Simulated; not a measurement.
**Band-structure calculation, with input and output: BaTiO3**

System: BaTiO3 (R3m, 5 atoms in the cell).
Method: DFT, LDA, all-electron LAPW, scalar-relativistic, no spin polarisation.

The structure derives from an entry of the Crystallography Open Database. It belongs to a series of runs on one base structure; here: equal xx and yy strain of +1 %. Figures and captions count atoms from 1; the log counts them from 0 in places.

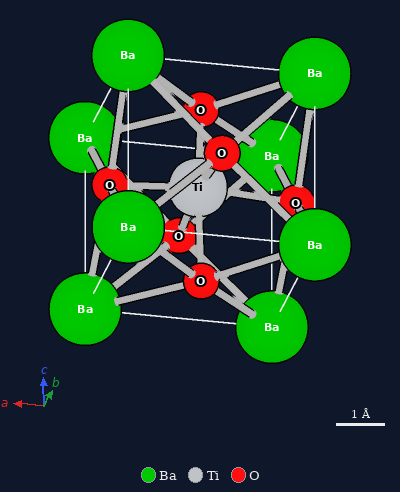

Fig. 1: The structure (ball-and-stick view of the cell of the calculation, seen at an oblique angle). An atom can appear more than once, as a periodic image.

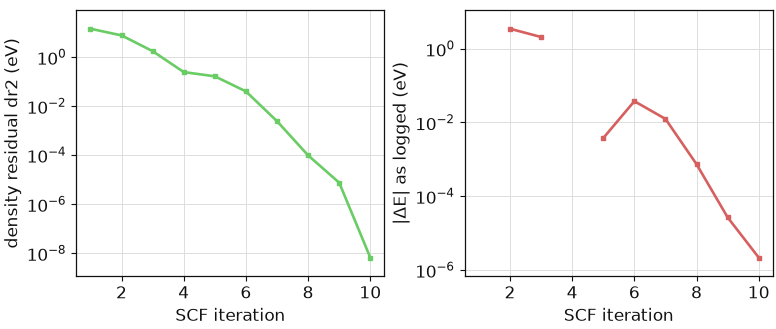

Fig. 2: Convergence of the self-consistent field: density residual dr2 and size of the energy change against the SCF iteration. The residual falls at every step.

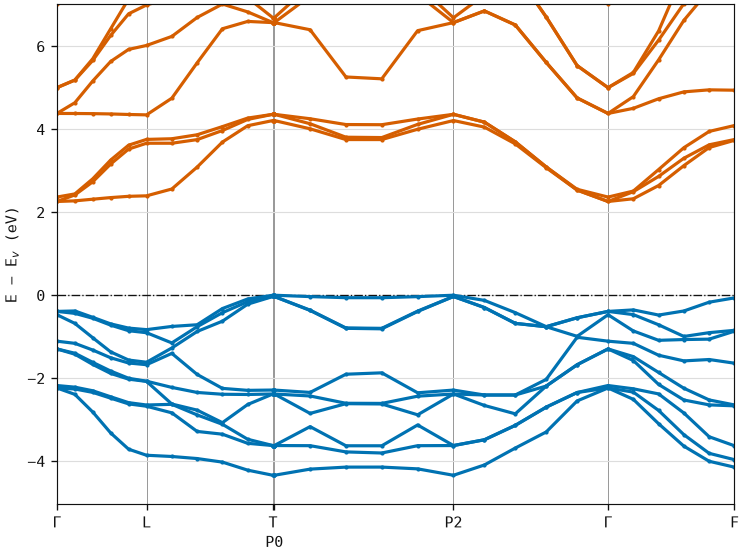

Fig. 3: Band structure along Γ–L–T–P0–P2–Γ–F, with energies from the valence-band top. There is a gap of 2.26 eV on this path, indirect, from T to Γ.

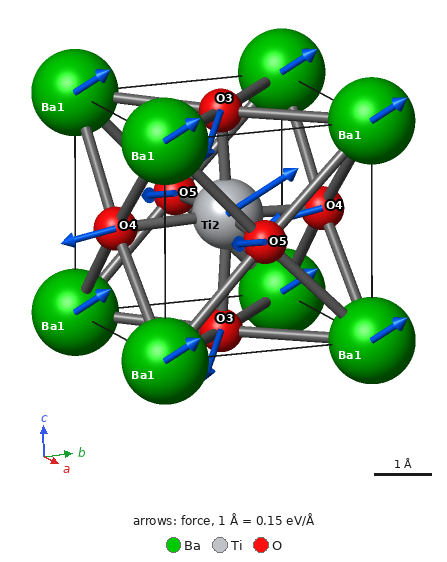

Fig. 4: Forces on the atoms as blue arrows (ball-and-stick view of the cell of the calculation, seen slightly off an axis; atoms are numbered from 1 in the order of the input). The largest act on Ti2 (0.25 eV/Å); all 3 O atoms (0.15 eV/Å); Ba1 (0.13 eV/Å). The geometry is not a stationary point of this energy.

The input that produced these results follows, with the program's output.

The input
```yaml
crystal:
  lattice:
    - [2.8559448391, 1.6488805216, 2.317731608]
    - [-2.8559448391, 1.6488805216, 2.317731608]
    - [0.0, -3.2977610432, 2.317731608]
  atoms:
    - { symbol: Ba, position: [0.0, 0.0, 0.0] }
    - { symbol: Ti, position: [0.514, 0.514, 0.514] }
    - { symbol: O, position: [0.4916, 0.4916, 0.9815] }
    - { symbol: O, position: [0.4916, 0.9815, 0.4916] }
    - { symbol: O, position: [0.9815, 0.4916, 0.4916] }
kpoints:
  mp_grid: { grid: [9, 9, 9] }
  band_path:
    path:
      - [0.0, 0.0, 0.0]
      - [0.5, 0.0, 0.0]
      - [0.5, -0.5, 0.5]
      - [0.4959704052, -0.5040295948, 0.4959704052]
      - [0.4959704052, 0.4959704052, 0.4959704052]
      - [0.0, 0.0, 0.0]
      - [0.5, -0.5, 0.0]
    npoints: 5
scf:
  occupations: { method: fermi_dirac, width: 0.05 }
hamiltonian:
  xc: lda
  pseudopotentials: { kind: all_electron, lapw: { basis_error: 0.001 } }
output:
  forces: true
  stress: true
  eigenvalues: true
```

Run as:
```bash
dft run input.yaml --threads 2 --pin off --max-ram 8192MiB --backend cpu --events-out ev --progress --plain --runs-dir out
```

What the program printed
```
LAPW: plane waves up to 10.672 Å⁻¹, error target 1.0e-3 eV per atom; small_component_spin mean_spin; O in spheres of 0.881 Å, 8 of its electrons in bands, Dirac shells []; Ti in spheres of 1.009 Å, 20 of its electrons in bands, Dirac shells []; Ba in spheres of 1.106 Å, 28 of its electrons in bands, Dirac shells [] (how accurate: hamiltonian.pseudopotentials.lapw.basis_error, Limitations)
Engine: dft, aarch64-unknown-linux-gnu
Pseudopotentials: kind: all_electron
Pseudopotential: Ba, LAPW, valence charge 28, lapw/all_electron/scalar/gaussian/Ba, Koelling and Harmon's equation, gaussian nucleus
Pseudopotential: Ti, LAPW, valence charge 20, lapw/all_electron/scalar/gaussian/Ti, Koelling and Harmon's equation, gaussian nucleus
Pseudopotential: O, LAPW, valence charge 8, lapw/all_electron/scalar/gaussian/O, Koelling and Harmon's equation, gaussian nucleus
Functional definition: SPW92
  exchange = slater_x
  correlation = pw_c
Crystal: 5 atoms, lattice volume = 65.487 Å³
Basis set: ecut = 433.9479708207213 eV, 1357 PW (Γ), exchange–correlation at level 2
Bands: 44, of which v1, the nominal top of the filled ones, is band 36 counted from 1 (35 counted from 0)
Symmetry: 6 space group operations
Space group: R3m (ITA 160), of the structure as read, at distance tolerance 4.0e-5 Å
k-points: 85 of 729 (time reversal used)
Non-local potential: Ba, projectors of the file, none
Non-local potential: Ti, projectors of the file, none
Non-local potential: O, projectors of the file, none
Initial density: superposition of atomic densities (chi_scale 0.1, normalization cell, long waves kept (reshape's long-wave potential 0.00 eV rms))
Initial wavefunctions: plane waves of lowest kinetic energy (no species holds an atomic orbital)
Functional: x = slater, c = lda
iter 1 solved again at ethr=1.98e-2 eV; its pass at ethr=1.00e-1 eV (dr2=1.43e1 eV) is discarded
SCF iter   1: F=—  HF=-250510.103476 eV  |F-HF|=—  |Δ(HF+E_count)|=         —  Δρ=1.35e-1  dr2=1.43e1  ethr=1.98e-2  ⟨swp⟩=2.0  Hψ=24337  notcnv=0
preconditioner: auto → Resta (q_TF=auto, 2.772 Å⁻¹)  ε∞=3.3  [insulator: Δε(μ)=6.190 eV  Ē_g=18.626 eV  σ=0.050 eV  W_gap=1.00  n_scr=26 (ndim 8)  ℏωp=28.3 eV  f_vac=0.000  D(μ)=0.00/eV (n_scr^D=0)  ε∞_Penn≈3.3]
SCF iter   2: F=—  HF=-250506.616324 eV  |F-HF|=—  |Δ(HF+E_count)|=    3.49e0  Δρ=9.22e-2  dr2=7.65e0  ethr=1.98e-2  ⟨swp⟩=3.0  Hψ=12743  notcnv=0
SCF iter   3: F=—  HF=-250504.535814 eV  |F-HF|=—  |Δ(HF+E_count)|=    2.08e0  Δρ=4.56e-2  dr2=1.74e0  ethr=1.06e-2  ⟨swp⟩=3.0  Hψ=11456  notcnv=0
SCF iter   4: F=—  HF=-250504.109310 eV  |F-HF|=—  |Δ(HF+E_count)|=         —  Δρ=1.74e-2  dr2=2.44e-1  ethr=2.42e-3  ⟨swp⟩=3.0  Hψ=12328  notcnv=0
the basis was enlarged: its passes take 847.1 KiB over the memory plan, 2 of 2 planned eigensolver slots
SCF iter   5: F=—  HF=-250504.105530 eV  |F-HF|=—  |Δ(HF+E_count)|=   3.78e-3  Δρ=1.30e-2  dr2=1.64e-1  ethr=3.39e-4  ⟨swp⟩=3.0  Hψ=12461  notcnv=0
SCF iter   6: F=—  HF=-250504.067763 eV  |F-HF|=—  |Δ(HF+E_count)|=   3.78e-2  Δρ=6.48e-3  dr2=3.98e-2  ethr=2.28e-4  ⟨swp⟩=2.0  Hψ=11526  notcnv=0
iter 7 solved again at ethr=3.38e-6 eV; its pass at ethr=5.52e-5 eV (dr2=2.44e-3 eV) is discarded
SCF iter   7: F=—  HF=-250504.055281 eV  |F-HF|=—  |Δ(HF+E_count)|=   1.25e-2  Δρ=1.59e-3  dr2=2.43e-3  ethr=3.38e-6  ⟨swp⟩=2.0  Hψ=19386  notcnv=0
SCF iter   8: F=—  HF=-250504.054541 eV  |F-HF|=—  |Δ(HF+E_count)|=   7.39e-4  Δρ=3.04e-4  dr2=9.77e-5  ethr=3.38e-6  ⟨swp⟩=2.0  Hψ=11396  notcnv=0
SCF iter   9: F=—  HF=-250504.054515 eV  |F-HF|=—  |Δ(HF+E_count)|=   2.67e-5  Δρ=8.40e-5  dr2=7.53e-6  ethr=1.36e-7  ⟨swp⟩=2.0  Hψ=11396  notcnv=0
SCF iter  10: F=-250504.054512 eV  HF=-250504.054512 eV  |F-HF|=1.63e-9  |Δ(HF+E_count)|=   2.17e-6  Δρ=4.46e-6  dr2=6.62e-9  ethr=1.05e-8  ⟨swp⟩=2.0  Hψ=11396  notcnv=0
SCF 1 converged in 10 iterations: F = -250504.054512 eV  dr2 = 6.62e-9
NSCF: frozen V_eff on 31 k-points
SCF converged after 10 iterations
Free energy (F): -250504.054512 eV
Harris-Foulkes:  -250504.054512 eV  (|F-HF|=1.63e-9)
Internal energy: -250504.054512 eV  (E = F + TS)
E sigma→0 (E₀):  -250504.054512 eV
Fermi energy:    12.650641 eV
--- Per-component energies (eV) ---
  E_band       = -8694.114939
  E_kinetic    = 265115.826846
  E_xc         = -6981.565741
  E_electrostatic = -508638.315618  (all electrons and nuclei)
  E_smearing   = -0.000000  (= −TS)
  E_closure    = 0.000000  (closes the sum)
  E_atoms      = -250460.715583  (free atoms, spherical and without spin; not in F)
  Σ components = -250504.054512   (vs F -250504.054512, Δ=0.00e0)
  Basis errors (estimates in eV, not in F): energy 4.7e-4 per atom: plane waves 4.3e-4 (2.6e-4 summed), levels above the bands 3.5e-65, relativity 1.4e-8, radial functions 4.2e-5, core shells 1.5e-7; eigenvalues (radial functions only) 3.7e-6; not estimated: angular momenta, meshes, grids; target (lapw.basis_error) 1.0e-3; muffin-tin radii O 0.881 Å, Ti 1.009 Å, Ba 1.106 Å
--- Forces (eV/Å), atoms counted from 1 ---
  atom   1  Ba     0.00000000    -0.00000000     0.12618131
  atom   2  Ti     0.00000000    -0.00000000     0.24944073
  atom   3  O      0.00000000     0.08962748    -0.12521842
  atom   4  O      0.07761968    -0.04481374    -0.12521842
  atom   5  O     -0.07761968    -0.04481374    -0.12521842
  max |Σ_I F_I| component: 3.32e-5 eV/Å
--- Stress (GPa, compression-positive) ---
       -9.827846      -0.000000       0.000000
        0.000000      -9.827846       0.000000
        0.000000       0.000000      -7.602414
  P = ⅓ Tr σ = -9.0860 GPa (-90.860 kbar)
--- Band table (eV; the first three rows and the last of 85) ---
  k-point 0: bands = ["-517.8412", "-488.4862", "-488.4862", "-488.4862", "-426.2635", "-426.2525", "-426.2525", "-221.9885", "-159.3727", "-159.3726", "-159.3726", "-68.5104", "-68.5104", "-68.5087", "-68.5083", "-68.5083", "-44.1854", "-20.7627", "-20.7609", "-20.7609", "-13.1272", "-4.9543", "-4.2524", "-4.2524", "1.7059", "1.7325", "1.7325", "9.2713", "9.2713", "9.3303", "10.2122", "10.2122", "10.3994", "11.0368", "11.1169", "11.1169", "13.7670", "13.7670", "13.8734", "15.8893", "15.8893", "16.5108", "16.5108", "18.5261"]
  k-point 1: bands = ["-517.8412", "-488.4862", "-488.4862", "-488.4862", "-426.2635", "-426.2525", "-426.2525", "-221.9885", "-159.3727", "-159.3726", "-159.3726", "-68.5104", "-68.5104", "-68.5087", "-68.5083", "-68.5083", "-44.1853", "-20.7675", "-20.7617", "-20.7607", "-13.1147", "-4.9585", "-4.2484", "-4.2474", "1.7296", "1.7508", "1.7761", "9.0799", "9.2406", "9.2840", "10.0601", "10.0869", "10.3336", "10.7932", "11.0591", "11.1175", "13.7861", "13.9594", "13.9702", "15.8879", "16.2006", "16.7336", "16.7387", "18.8231"]
  k-point 2: bands = ["-517.8412", "-488.4862", "-488.4862", "-488.4862", "-426.2635", "-426.2525", "-426.2525", "-221.9885", "-159.3727", "-159.3726", "-159.3726", "-68.5104", "-68.5104", "-68.5087", "-68.5083", "-68.5083", "-44.1850", "-20.7821", "-20.7612", "-20.7601", "-13.0827", "-5.0002", "-4.2385", "-4.1974", "1.7791", "1.7980", "1.8963", "8.5777", "9.1376", "9.1755", "9.7842", "9.8389", "10.1422", "10.3997", "10.9208", "10.9303", "13.8309", "14.3331", "14.4155", "15.8834", "16.7884", "17.2979", "17.3570", "19.6395"]
  k-point 84: bands = ["-517.8412", "-488.4862", "-488.4862", "-488.4862", "-426.2635", "-426.2525", "-426.2525", "-221.9885", "-159.3727", "-159.3726", "-159.3726", "-68.5104", "-68.5104", "-68.5087", "-68.5083", "-68.5083", "-44.1826", "-20.8045", "-20.8038", "-20.8035", "-12.8904", "-4.1096", "-4.0604", "-4.0468", "1.0546", "1.0628", "1.1319", "7.2312", "7.9248", "7.9320", "9.0112", "9.1184", "9.2103", "11.4021", "11.4087", "11.4539", "15.6624", "15.8155", "15.8161", "18.1113", "18.1818", "18.4510", "19.3871", "19.4107"]
```

Results in brief

- outcome: converged
- space group (tolerance 0.01 Å): R3m (160)
- electrons in bands: 72
- free energy: −250504.0545 eV
- Fermi energy: 12.651 eV
- gap on the k-point mesh: 2.30 eV
- pressure: −9.09 GPa
- largest force (length of the vector): 0.249 eV/Å
- hardware: 2 threads of Arm Neoverse V2, 24 GiB of memory available, shared host
- wall time: 2 min (CPU time 4 min)
- peak memory: 0.89 GiB

The cell is under a tension of 9.1 GPa at this level, so it is not at its volume of zero pressure.
